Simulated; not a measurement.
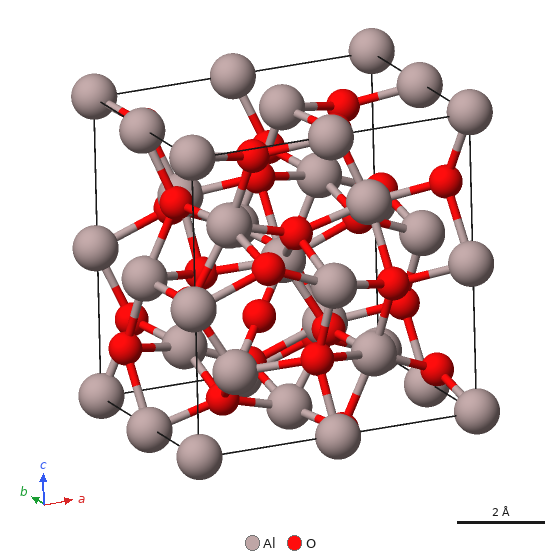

Ball-and-stick representation of a periodic structure, projected slightly off an axis. Thin lines show the supercell, with boundary atoms drawn in all their periodic places. The host is Al2O3, in a cell of 40 sites, and the cell carries a charge of -1.

Name the defect and give its surroundings.

An interstitial oxygen atom. It is bonded to two Al in a linear arrangement at about 1.8 Å.

The numbers come from an electronic-structure code, DFT PBEsol, scalar-relativistic, plane waves, PAW, using E_cut = 420 eV, a 2×2×2 sampling of the Brillouin zone, Gaussian smearing of 0.01 eV, collinear spins.

Does the defective cell carry a moment?

Yes, 1.0 μB in the cell.

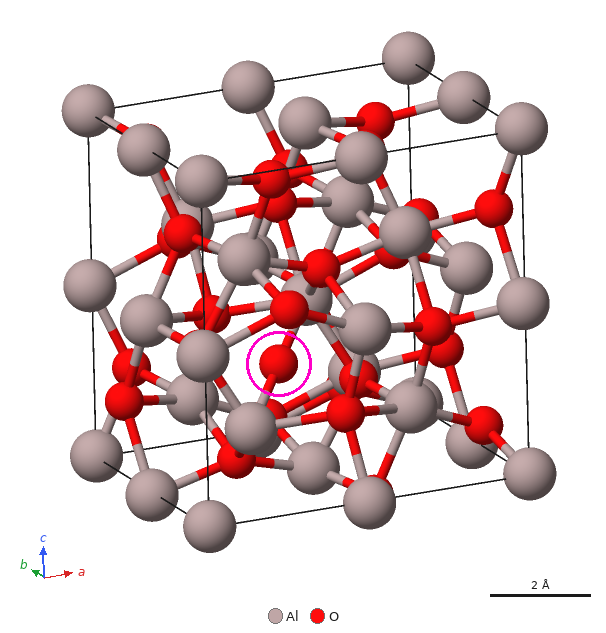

The same cell with a ring at the defect's site.

The atoms were relaxed in the host's cell with DFT PBEsol, scalar-relativistic, plane waves, PAW.

Run time: the PBEsol relaxation behind this (41 atoms in its input) took 21 s on 4 threads of Intel Xeon Platinum 8488C (Sapphire Rapids), with a peak memory of 1.2 GiB. The machine was shared, and the program was a development build.
